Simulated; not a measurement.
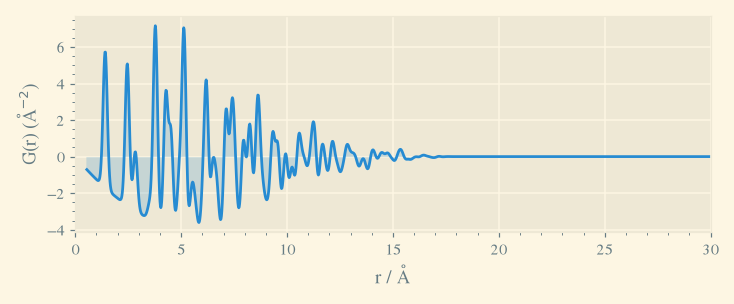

Computed X-ray G(r), with each pair weighted by the product of the atomic numbers (X-ray weights at Q = 0) and a uniform peak width σ = 0.10 Å, for spherical particles of C with the bulk structure: the bulk G(r) is multiplied by the envelope of a sphere of diameter D, 1 − 3r/2D + r³/2D³, with no surface relaxation. The number density is 0.109 atoms per Å³. It is based on the geometry relaxed with DFT r2SCAN, scalar-relativistic, plane waves, PAW.

Estimate the particle diameter.

About 18 Å (1.8 nm): the signal vanishes at r = D, fading from view somewhat earlier.

Roughly how many atoms does one particle hold?

About 330 (number density 0.109 Å⁻³ times πD³/6).

Time and hardware: the r2SCAN cell relaxation behind this (4 atoms in its input) took 32 s on one thread (processor not recorded). The program was a development build.
